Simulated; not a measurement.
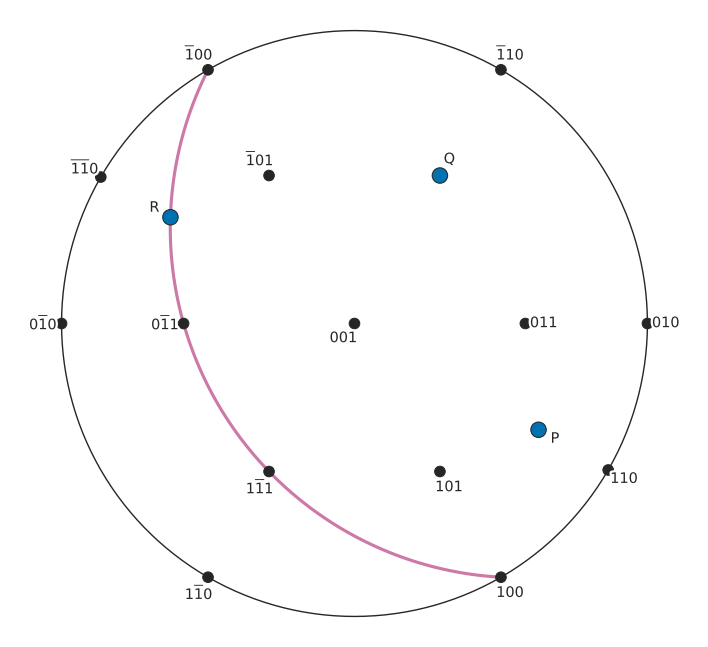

Stereographic projection of plane normals (upper hemisphere) centred on (0 0 1). Crystal: CoS, the geometry relaxed with DFT, PBE, all-electron LAPW, scalar-relativistic. Geometry calculated from the standardised cell; symmetry tolerance 0.002 Å.

a = 3.349 Å, b = 3.349 Å, c = 5.130 Å, α = 90.00°, β = 90.00°, γ = 120.00°.

Index the poles marked P, Q, R.

P is (1 1 1), in four indices (1 1 −2 1), 71.9° from the centre; Q is (−1 1 1), in four indices (−1 1 0 1), 60.5° from the centre; R is (−1 −1 1), in four indices (−1 −1 2 1), 71.9° from the centre.

Which zone does the coloured great circle trace?

The zone [0 1 1]: its poles satisfy k + l = 0.

What is the angle between the normals of (1 0 0) and (0 1 0), and what are their d_hkl = 1/|g|?

60.0°; d = 2.900 Å and 2.900 Å.

The run behind this (4 atoms in its input) took 4.2 min of wall time on one thread of Arm Neoverse V2. The host was shared, and the program was a development build.
